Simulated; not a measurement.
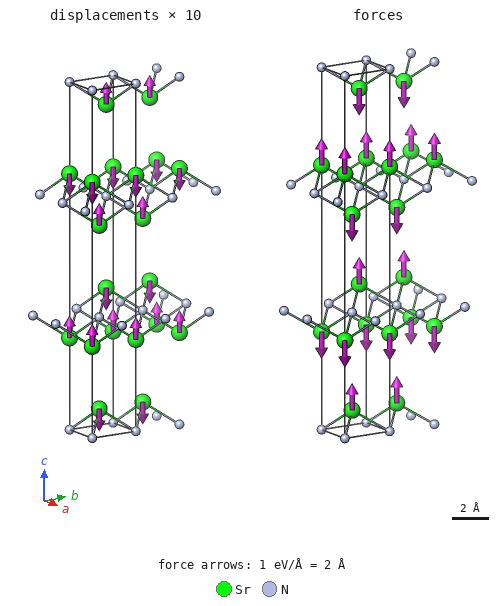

Left: a symmetric starting cell of Sr2N, with purple arrows for the displacements applied to it (without the part that the change of the cell carries along). Right: the displaced structure with the computed forces. Besides, the cell is strained by +4.2 % along c and +2.7 % across it (volume +10.0 %). The picture is a ball-and-stick view of the conventional cell (3 times the calculation's cell), repeated 1 × 2 × 1 with one cell outlined, seen slightly off an axis. Lengths and directions refer to the drawn axes.

Method: DFT PBE, scalar-relativistic, plane waves, PAW. Settings: plane-wave cutoff 420 eV; k-point mesh 15 × 15 × 15; occupations gaussian; smearing width 0.1 eV; no spin polarisation.

> Describe the distortion and the response.

The Sr atoms are displaced by 0.13 Å relative to the cell. No relaxation follows. The starting cell wasn't computed here and needn't be at equilibrium, so pressure and forces aren't due to the change alone. Some distances before and after: N–Sr 2.563 → 2.577 Å. The space group stays R-3m (No. 166). The pressure is 1.9 GPa (not all of it need come from the change, since the unchanged cell can be under pressure at this level too). The principal stresses (compression positive) are 3.7 GPa along c and 1.0 GPa across it. The largest forces, 0.77 eV/Å, act on 2 Sr atoms of the calculation's cell. The forces point straight back along the displacements (cosine −1.00).

Run time: the PBE single point behind this (3 atoms in its input) took 59 s of wall time on one thread (processor not recorded). Command: `dft run input.yaml --threads 1 --pin off --max-ram 1331MiB --backend cpu --events-out ev --progress --plain --runs-dir out`. The program was a development build.
